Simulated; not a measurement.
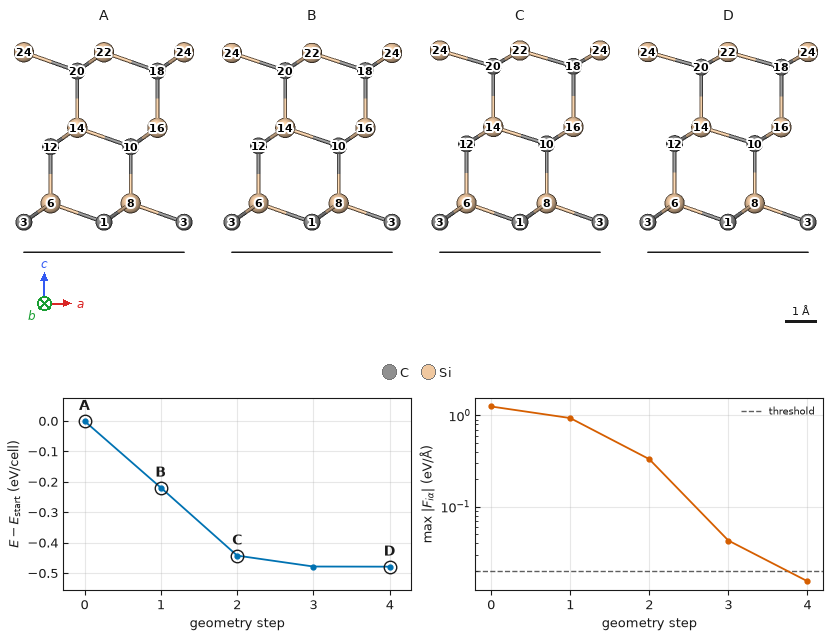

Frames of a constrained relaxation of a slab of composition SiC (cut from the F-43m phase), marked on the history of the run. The picture is a ball-and-stick view of the cell of the calculation, outlined in the plane, without the vacuum, seen along the b axis.

Case: lower part held, upper part relaxed from the bulk's places. The slab is the (1 1 1) face of SiC. 8 atoms are held fixed.

The calculation used an electronic-structure code, DFT r2SCAN, scalar-relativistic, plane waves, PAW.

The input:
```yaml
crystal:
  lattice:
    - [6.1607243521, 0.0, 0.0]
    - [-3.0803621761, 5.3353437946, 0.0]
    - [0.0, 0.0, 20.6589866657]
  atoms:
    - { symbol: C, position: [0.5, 0.0, 0.3630381355] }
    - { symbol: C, position: [0.5, 0.5, 0.3630381355] }
    - { symbol: C, position: [0.0, 0.0, 0.3630381355] }
    - { symbol: C, position: [0.0, 0.5, 0.3630381355] }
    - { symbol: Si, position: [0.1666666667, 0.8333333333, 0.3934741054] }
    - { symbol: Si, position: [0.1666666667, 0.3333333333, 0.3934741054] }
    - { symbol: Si, position: [0.6666666667, 0.8333333333, 0.3934741054] }
    - { symbol: Si, position: [0.6666666667, 0.3333333333, 0.3934741054] }
    - { symbol: C, position: [0.6666666667, 0.8333333333, 0.4847820151] }
    - { symbol: C, position: [0.6666666667, 0.3333333333, 0.4847820151] }
    - { symbol: C, position: [0.1666666667, 0.8333333333, 0.4847820151] }
    - { symbol: C, position: [0.1666666667, 0.3333333333, 0.4847820151] }
    - { symbol: Si, position: [0.3333333333, 0.6666666667, 0.5152179849] }
    - { symbol: Si, position: [0.3333333333, 0.1666666667, 0.5152179849] }
    - { symbol: Si, position: [0.8333333333, 0.6666666667, 0.5152179849] }
    - { symbol: Si, position: [0.8333333333, 0.1666666667, 0.5152179849] }
    - { symbol: C, position: [0.8333333333, 0.6666666667, 0.6065258946] }
    - { symbol: C, position: [0.8333333333, 0.1666666667, 0.6065258946] }
    - { symbol: C, position: [0.3333333333, 0.6666666667, 0.6065258946] }
    - { symbol: C, position: [0.3333333333, 0.1666666667, 0.6065258946] }
    - { symbol: Si, position: [0.5, 0.5, 0.6369618645] }
    - { symbol: Si, position: [0.5, 0.0, 0.6369618645] }
    - { symbol: Si, position: [0.0, 0.5, 0.6369618645] }
    - { symbol: Si, position: [0.0, 0.0, 0.6369618645] }
basis:
  ecutwfc: 500
kpoints:
  mp_grid: { grid: [5, 5, 1] }
hamiltonian:
  xc: r2scan
scf:
  occupations: { method: gaussian, width: 0.05 }
output:
  forces: true
  eigenvalues: true
  write_density: true
  write_potential: true
  elf: true
  volumetric_format: npy
relax:
  adjacent_minimum: "off"
  f_tol: 0.02
  max_steps: 90
  constraints: [{ sites: [0, 1, 2, 3, 4, 5, 6, 7] }]
efield:
  axis: 3
  dipole_correction: true
  ramp_width: 0.04
```

Run as
```bash
dft run input.yaml --threads 4 --pin off --max-ram 10240MiB --backend cpu --events-out ev --progress --plain --runs-dir out
```

Q: What happens along the run?

A: The energy falls by 0.479 eV per cell of the calculation in 4 geometry steps. Largest force component left free by the constraints: 1.3 eV/Å at the start, 0.015 eV/Å at the end. The largest moves, 0.13 Å, are those of C17, C18, C19 and C20. C18 goes along the normal (+c). By element the largest moves are C 0.13 Å, Si 0.02 Å. The cell doesn't change. Among the contacts that change: Si13–C19 1.886 → 1.998 Å, Si5–C11 1.886 → 1.988 Å, C17–Si21 1.886 → 1.848 Å, C10–Si14 1.886 → 1.861 Å. Among the angles between lasting bonds that change: Si16–C18–Si22 109.5° → 105.8°, Si22–C18–Si23 109.5° → 112.9°, C17–Si23–C18 109.5° → 112.9°. From step 0 to 1: C atoms move most (0.02 Å), energy −0.219 eV per cell of the calculation. From step 1 to 2: C atoms move most (0.15 Å), energy −0.223 eV per cell of the calculation. From step 2 to 4: Si atoms move most (0.05 Å), energy −36.4 meV per cell of the calculation.

```json
{"step": "0", "E − E(0), meV/atom": "0.00", "largest force component, eV/Å": "1.2542"}
{"step": "1", "E − E(0), meV/atom": "-9.13", "largest force component, eV/Å": "0.9369"}
{"step": "2", "E − E(0), meV/atom": "-18.42", "largest force component, eV/Å": "0.3325"}
{"step": "3", "E − E(0), meV/atom": "-19.92", "largest force component, eV/Å": "0.0427"}
{"step": "4", "E − E(0), meV/atom": "-19.94", "largest force component, eV/Å": "0.0153"}
```

Timing: the r2SCAN relaxation behind this (24 atoms in its input) took 95 s (wall time) on 4 threads of Arm Neoverse V2, with a peak memory of 2.5 GiB. The host was shared with other jobs. The program was a development build.
